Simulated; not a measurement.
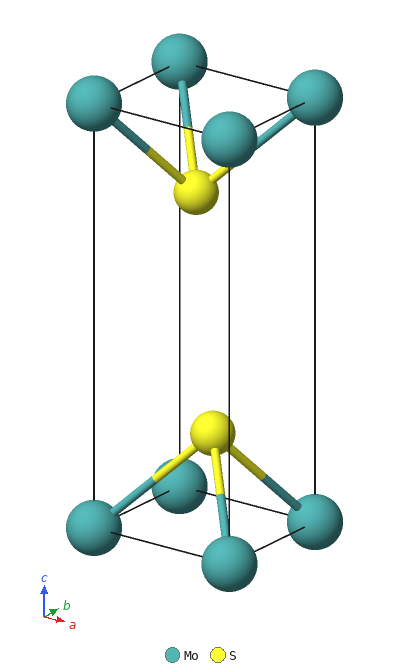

The crystal in a ball-and-stick representation, seen slightly off an axis. The edges of the conventional unit cell are marked. Cell: a = 3.23 Å, b = 3.23 Å, c = 6.27 Å, α = 90.00°, β = 90.00°, γ = 120.00°.

The structure comes from a structure listed in the Materials Project. Earlier steps of the study may have refined or changed the cell and positions. It was the input of a calculation with the program.

What is this?

The formula is MoS2. Space group: P-3m1 (No. 164). Lattice: primitive hexagonal. This arrangement goes by the name cadmium iodide (CdI₂, 1T) type. The cell holds 3 atoms (1 Mo, 2 S), Z = 1. Around each Mo lie six S in a distorted octahedral arrangement at about 2.4 Å. S is surrounded by three Mo in a trigonal pyramidal arrangement at about 2.4 Å. Not all metal-metal contacts are counted. The bonds build MoS2 layers parallel to (001).

Calculation details: unnamed code, DFT r2SCAN, scalar-relativistic, plane waves, PAW; a 500 eV plane-wave basis, an 18×18×8 mesh of k-points, Gaussian smearing of 0.1 eV, no spin polarisation.

Classify it as metallic or gapped, with the value.

A metal: bands cross the Fermi level.

List the Bader charges.

Mo +1.41 e; S -0.71 e.

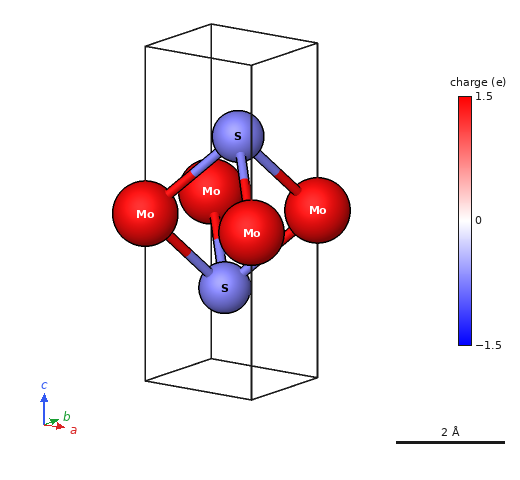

The atoms coloured by those charges. The run's cell of 3 atoms is drawn, so axes and origin can differ from the first picture.

Is the structure in equilibrium?

Yes. All forces vanish to within 0.01 eV/Å. The pressure is 0.0 GPa, close to zero.

The r2SCAN single point behind this (3 atoms in its input) took 2 min on one thread of Arm Neoverse V1, with a peak memory of 0.94 GiB. Launch command: `dft run input.yaml --threads 1 --pin off --max-ram 2560MiB --backend cpu --events-out ev --progress --plain --runs-dir out`. The host was shared, and the program was a development build.
